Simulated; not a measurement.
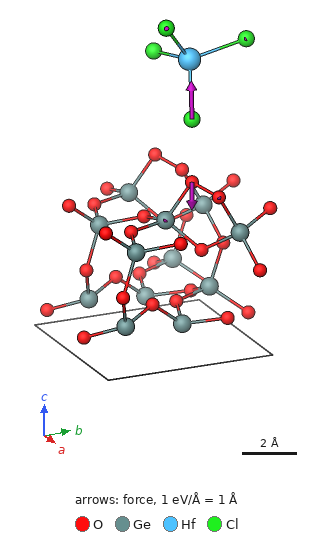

Starting geometry of a slab of composition HfGe₁₂Cl₄O₂₄ (cut from the P3_221 phase) with the computed forces as purple arrows. Style: ball-and-stick. Shown: the cell of the calculation, outlined in the plane, without the vacuum (origin shifted), slightly off an axis.

Case: 1 HfCl4 a cell, tilted, over a top O site. The slab is the (0 1 1) face of GeO2 with HfCl4 on it. 18 atoms are held fixed.

Level of theory: DFT PBE+D3(BJ), scalar-relativistic, plane waves, PAW. (plane-wave cutoff 420 eV; k-point mesh 2 × 2 × 1; occupations gaussian; smearing width 0.05 eV; no spin polarisation; dipole correction; atoms relaxed in a fixed cell; force threshold 0.04 eV/Å; at most 100 steps)

Q: Is this structure relaxed? If not, where do the atoms go?

A: It isn't relaxed: the largest force vector, on a Cl atom, is 1.49 eV/Å. The final displacements have little in common with the starting forces (cosine between the two patterns 0.05). A Cl atom moves most: 4.04 Å at 30° to the normal (−c side). By element the largest moves are Cl 4.04 Å, Hf 2.70 Å, O 0.75 Å, Ge 0.29 Å. The cell doesn't change. Near-neighbour distances that change, for instance: Cl–Ge 6.518 → 2.364 Å, Hf–O 4.633 → 2.139 Å, Hf–O 5.397 → 2.984 Å, Cl–Hf 2.320 → 2.597 Å. New near contacts form: Cl–Ge (6.52 → 2.36 Å), Hf–O (4.63 → 2.14 Å). Among the angles between lasting bonds that change: O–Ge–O 117.6° → 150.8°, Cl–Hf–Cl 109.5° → 82.7°, Cl–Hf–Cl 109.5° → 129.5°. After 41 geometry steps the energy has fallen by 1.179 eV per cell of the calculation. Largest force component left free by the constraints: 1.5 eV/Å at the start, 0.039 eV/Å at the end. The forces were under the threshold at step 7 (counted from 0), but the run went on from there.

Limits of the set-up: the periodic images lie only 7.6 Å apart, so the values are limited by the cell's size.

Timing: the PBE+D3(BJ) relaxation behind this (41 atoms in its input) needed 17 min on 4 threads of AMD EPYC 9R14 (Zen 4), with a peak memory of 7.4 GiB. Launch command: `dft run input.yaml --threads 4 --pin off --max-ram 12288MiB --backend cpu --events-out ev --progress --plain --runs-dir out`. The host was shared, so the time is rough. The program was a development build.
